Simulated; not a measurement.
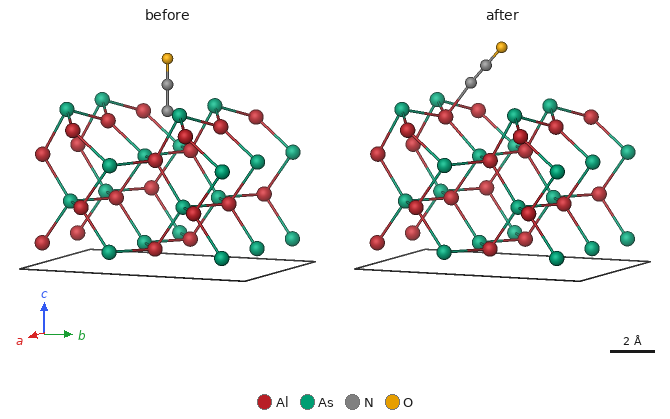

The structure of a slab of composition Al16As16N2O (cut from the F-43m phase) before (left) and after (right) a constrained relaxation, at one scale.

Style: ball-and-stick. Shown: the cell of the calculation, outlined in the plane, without the vacuum (origin shifted), slightly off an axis.

Case: 1 N2O a cell, inverted, over a hollow Al-As-As site. The slab is the (1 1 0) face of AlAs with N2O on it. 16 atoms are held fixed.

All numbers below come from an electronic-structure code, DFT PBE+D3(BJ), scalar-relativistic, plane waves, PAW.

The input:
```yaml
crystal:
  lattice:
    - [8.0103882437, 0.0, 0.0]
    - [0.0, 11.3283996941, 0.0]
    - [0.0, 0.0, 26.4456911828]
  atoms:
    - { symbol: Al, position: [0.25, 0.75, 0.3025067465] }
    - { symbol: Al, position: [0.25, 0.25, 0.3025067465] }
    - { symbol: Al, position: [0.75, 0.75, 0.3025067465] }
    - { symbol: Al, position: [0.75, 0.25, 0.3025067465] }
    - { symbol: As, position: [0.5, 0.125, 0.3025067465] }
    - { symbol: As, position: [0.5, 0.625, 0.3025067465] }
    - { symbol: As, position: [0.0, 0.125, 0.3025067465] }
    - { symbol: As, position: [0.0, 0.625, 0.3025067465] }
    - { symbol: Al, position: [0.5, 0.5, 0.3782316367] }
    - { symbol: Al, position: [0.5, 0.0, 0.3782316367] }
    - { symbol: Al, position: [0.0, 0.5, 0.3782316367] }
    - { symbol: Al, position: [0.0, 0.0, 0.3782316367] }
    - { symbol: As, position: [0.75, 0.875, 0.3782316367] }
    - { symbol: As, position: [0.75, 0.375, 0.3782316367] }
    - { symbol: As, position: [0.25, 0.875, 0.3782316367] }
    - { symbol: As, position: [0.25, 0.375, 0.3782316367] }
    - { symbol: Al, position: [0.75, 0.251678477, 0.4576976222] }
    - { symbol: Al, position: [0.75, 0.751678477, 0.4576976222] }
    - { symbol: Al, position: [0.25, 0.251678477, 0.4576976222] }
    - { symbol: Al, position: [0.25, 0.751678477, 0.4576976222] }
    - { symbol: As, position: [0.0, 0.6274176795, 0.4542580644] }
    - { symbol: As, position: [0.0, 0.1274176795, 0.4542580644] }
    - { symbol: As, position: [0.5, 0.6274176795, 0.4542580644] }
    - { symbol: As, position: [0.5, 0.1274176795, 0.4542580644] }
    - { symbol: Al, position: [0.0, -0.0363288039, 0.512357928] }
    - { symbol: Al, position: [0.0, 0.4636711961, 0.512357928] }
    - { symbol: Al, position: [0.5, -0.0363288039, 0.512357928] }
    - { symbol: Al, position: [0.5, 0.4636711961, 0.512357928] }
    - { symbol: As, position: [0.25, 0.3592405217, 0.5385350212] }
    - { symbol: As, position: [0.25, 0.8592405217, 0.5385350212] }
    - { symbol: As, position: [0.75, 0.3592405217, 0.5385350212] }
    - { symbol: As, position: [0.75, 0.8592405217, 0.5385350212] }
    - { symbol: "N", position: [0.0, 0.7273840798, 0.5347536869] }
    - { symbol: "N", position: [0.0, 0.7273840798, 0.5812603179] }
    - { symbol: O, position: [0.0, 0.7273840798, 0.6269388366] }
basis:
  ecutwfc: 420
kpoints:
  mp_grid: { grid: [2, 2, 1] }
hamiltonian:
  xc: pbe
  dispersion: d3bj
scf:
  occupations: { method: gaussian, width: 0.05 }
output:
  forces: true
  eigenvalues: true
  write_density: true
  write_potential: true
  elf: true
  volumetric_format: npy
relax:
  adjacent_minimum: "off"
  f_tol: 0.04
  max_steps: 100
  constraints: [{ sites: [0, 1, 2, 3, 4, 5, 6, 7, 8, 9, 10, 11, 12, 13, 14, 15] }]
efield:
  axis: 3
  dipole_correction: true
  ramp_width: 0.04
```

Command:
```bash
dft run input.yaml --threads 4 --pin off --max-ram 10240MiB --backend cpu --events-out ev --progress --plain --runs-dir out
```

Describe what moved and what it gained.

The energy falls by 2.929 eV per cell of the calculation in 13 accepted moves (14 points after the start). The largest force component left free by the constraints goes from 8 to 0.0061 eV/Å. The line search rejected the trial step at point 11 of the run, counted from 0. The largest move is that of N33, 2.01 Å at 52° to the normal (+c side). Largest moves by element: N 2.01 Å, O 0.52 Å, Al 0.22 Å, As 0.02 Å. The cell doesn't change. Some distances before and after: As30–N33 2.500 → 3.856 Å, As21–N33 2.411 → 3.405 Å, Al26–N33 3.046 → 2.080 Å, N33–N34 1.230 → 1.136 Å. New near contacts form, among them: Al26–N33 (3.05 → 2.08 Å). Bond angles that change, for instance: Al11–As21–Al26 94.0° → 100.0°, Al19–As29–Al26 89.6° → 94.8°, Al18–As21–Al26 114.8° → 112.4°. The run took 13 min on 4 threads of Arm Neoverse V1 (shared host), peak memory 7.7 GiB.

Limits of the set-up: the periodic images lie only 8.0 Å apart, so the values are limited by the cell's size.
